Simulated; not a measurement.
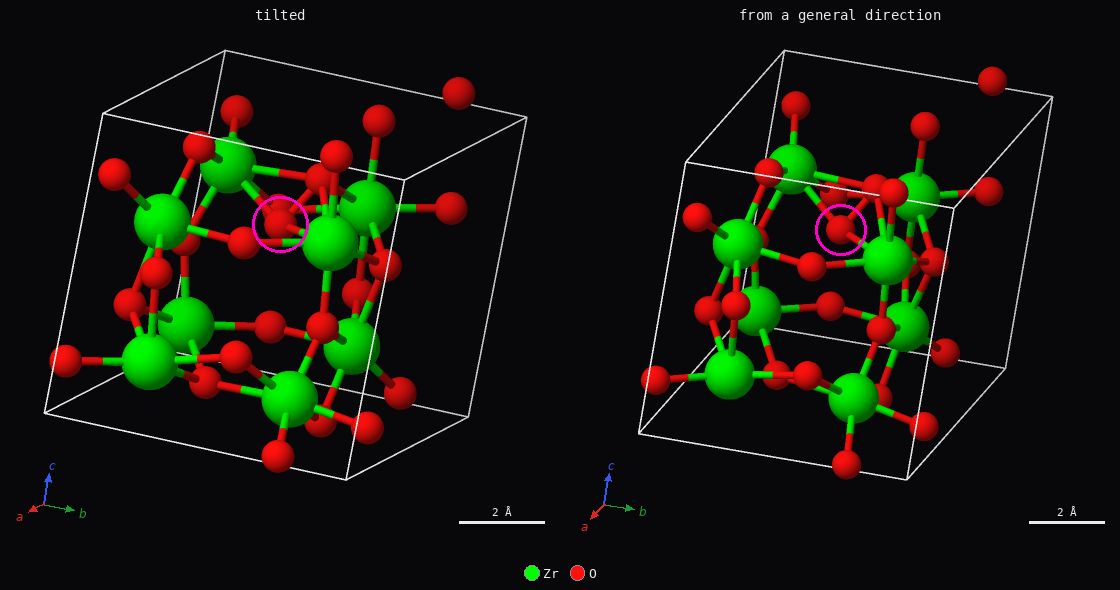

Ball-and-stick representation of a periodic structure, projected slightly off an axis and from a general direction. The parallelepiped is the supercell. The host is ZrO2, in a cell of 24 sites, and the cell is neutral. A ring marks the defect's site.

> Spot the defect.

An interstitial oxygen atom. It is bonded to two Zr and one O (about 2.1 to 2.2 Å to Zr, 1.5 Å to O). Some metal-metal contacts may not be counted.

The atoms were relaxed in the host's cell with DFT PBE, scalar-relativistic, plane waves, PAW.

Time and hardware: a run of the PBE relaxation behind this needed 54 s of wall time on 8 threads of Arm Neoverse V2. Shared machine; development build.
